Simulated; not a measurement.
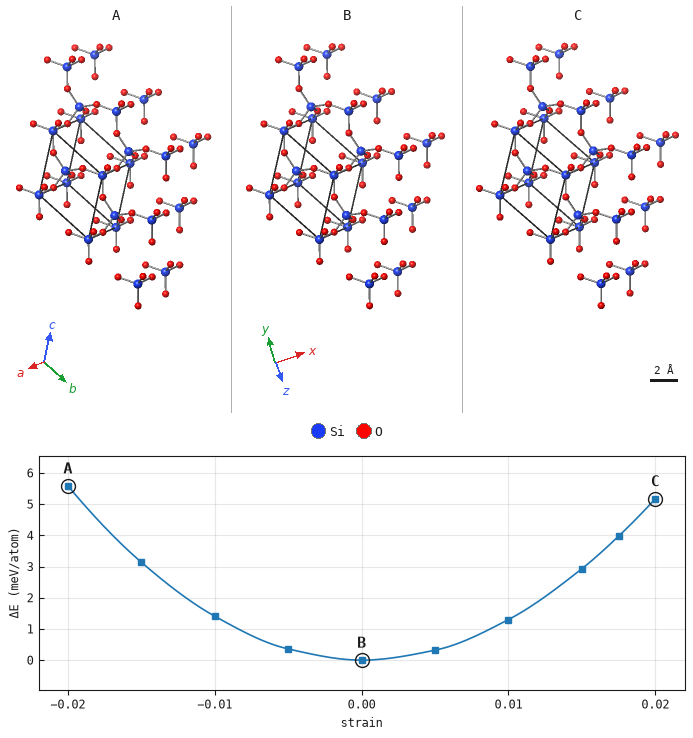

Solid SiO2 (I-42d): the cell is strained along x alone, with the atoms kept at their fractional coordinates. x, y and z are the Cartesian axes of the input. The lettered frames are marked on the plot. A ball-and-stick model of the cell of the calculation, repeated 1 × 2 × 2 with one cell outlined, seen slightly off an axis.

The calculation used DFT PBE, scalar-relativistic, plane waves, PAW. Set-up: plane-wave cutoff 420 eV; k-point mesh 6 × 6 × 6; occupations gaussian; smearing width 0.05 eV; no spin polarisation. Energies (free energies at the smearing named) are counted from the relaxed crystal.

Q: What does the scan show?

A: Of the computed points the lowest is at the strain 0.00, 0.00 meV/atom. At the ends of the scan the energy is 5.58 meV/atom (−0.02) and 5.17 meV/atom (0.02). The curvature at zero strain, (1/V) d²E/dε², is about 280 GPa; it is C₁₁ with clamped ions. The distortion takes the space group from I-42d to I2_12_12_1. At the strain −0.02 the cell of the drawing goes a 5.123 → 5.099 Å, b 5.123 → 5.099 Å, c 5.123 → 5.099 Å, α 121.2° → 122.2°, β 121.2° → 120.9°, γ 87.9° → 87.3°.

Run times: 10 of the runs behind this (PBE single point; inputs of 6 atoms) needed 4.7 to 10 s of wall time each (median 7.1 s), on one thread of Arm Neoverse V2. Launch command: `dft run input.yaml --threads 1 --pin off --max-ram 2560MiB --backend cpu --events-out ev --progress --plain --runs-dir out`. The hosts were shared with other jobs. The program was a development build.
